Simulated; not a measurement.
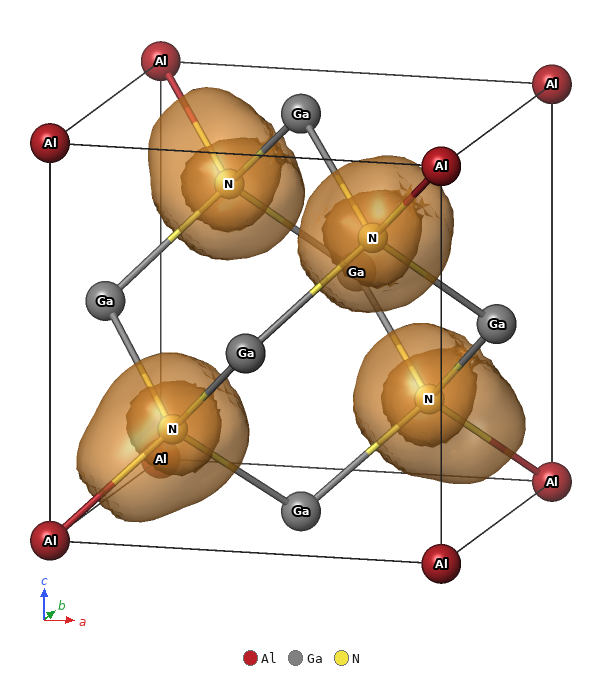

Figure 1: AlGa$_{3}$N$_{4}$. Isosurface of the ELF at 0.75 (orange), seen slightly off an axis. Core shells and regions of very low density are left out. Sticks mark near contacts.

Space group P-43m; a structure from a database of computed crystals, not necessarily the ambient phase; computed pressure about −6 GPa in this cell.

The calculation used DFT LDA, scalar-relativistic, plane waves, PAW.

In a PAW calculation such maps are meaningful between the atoms, not at the nuclei.

```
Al Ga N
1.0
     4.47169    0.00000    0.00000
     0.00000    4.47169    0.00000
     0.00000    0.00000    4.47169
Al Ga N
1 3 4
Direct
  0.00000 0.00000 0.00000
  0.50000 0.50000 0.00000
  0.50000 0.00000 0.50000
  0.00000 0.50000 0.50000
  0.75571 0.75571 0.24429
  0.75571 0.24429 0.75571
  0.24429 0.75571 0.75571
  0.24429 0.24429 0.24429
```

Q: What do the ELF domains correspond to?

A: The surface consists of four regions on N in which the atom's valence shell and bonds are merged, counted in one cell of 8 atoms. Any copies at cell faces, edges or corners count once.

Values along the shortest contacts:
Al–N (1.89 Å): the ELF peaks at about 0.90 between the atoms; a polar covalent bond. Ga–N (1.95 Å): the ELF peaks at about 0.85 in the valence shell of N, 0.7 Å from its nucleus, and is about 0.45 at the midpoint.

Q: Does the calculation make it a metal, or give it a gap?

A: It is gapped, with a Kohn–Sham gap of 2.3 eV on the k-point mesh, an upper bound to the gap of this method.

Run time: the LDA single point behind this (8 atoms in its input) took 6.9 s of wall time on 2 threads of AMD EPYC 7R43 (Zen 3), with a peak memory of 0.4 GiB. Command: `dft run input.yaml --threads 2 --pin off --max-ram 5120MiB --backend cpu --events-out ev --progress --plain --runs-dir out`. The host was shared with other jobs. The program was a development build.
